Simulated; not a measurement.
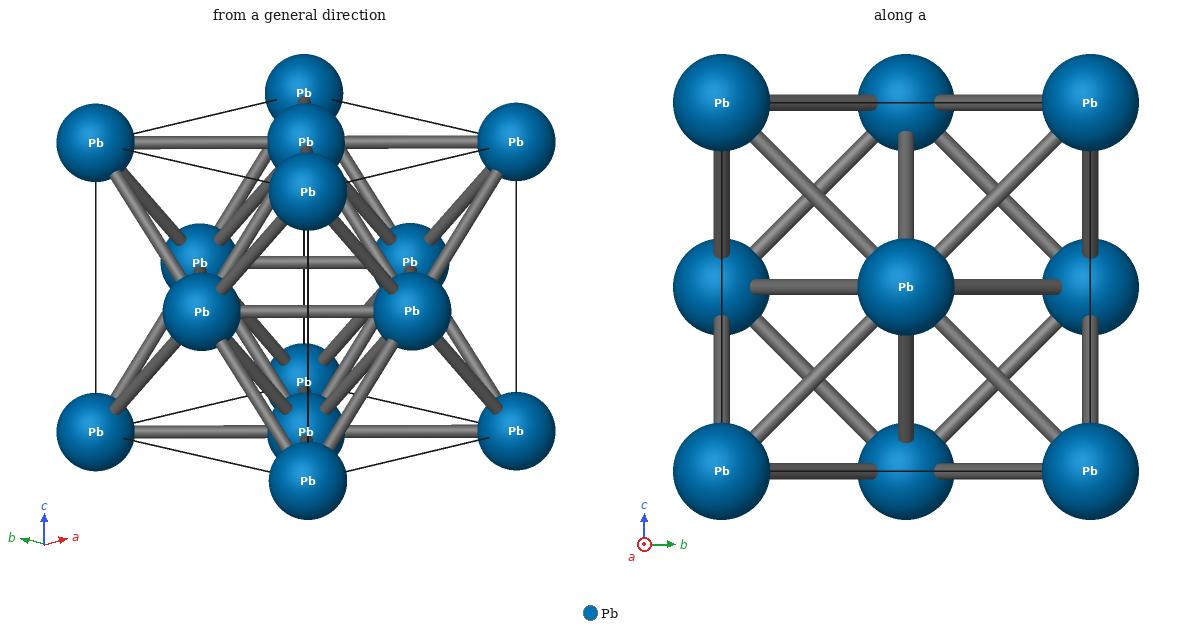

Ball-and-stick drawing of the structure, looking from a general direction and along the a axis. Lines trace the edges of the conventional unit cell.

The lattice constants are a = 4.54 Å, b = 4.54 Å, c = 4.54 Å, α = 90.00°, β = 90.00°, γ = 90.00°.

Bond cut-offs: Pb–Pb up to 3.56 Å (cut-off distances).

Give the number of atoms in the outlined cell.

4 (lead), counting shared atoms by their share.

What lattice type does the structure have?

Face-centred cubic.

Which of the 230 space groups is it?

Fm-3m (No. 225), with Pb on 4a.

Structure type?

Face-centred cubic (Cu type).

Describe the connectivity.

The bonds build a three-dimensional framework.

The structure was taken from a measured structure from the Crystallography Open Database. The cell was then strained or its atoms displaced on purpose. An electronic-structure calculation with the program was run on it.

At this level of theory the cell isn't at rest (compressed, at 19 GPa), so its distances can differ from those at equilibrium, the more so the softer the solid.

The LDA single point behind this took 1.2 s of wall time on one thread (processor not recorded). The program was a development build.
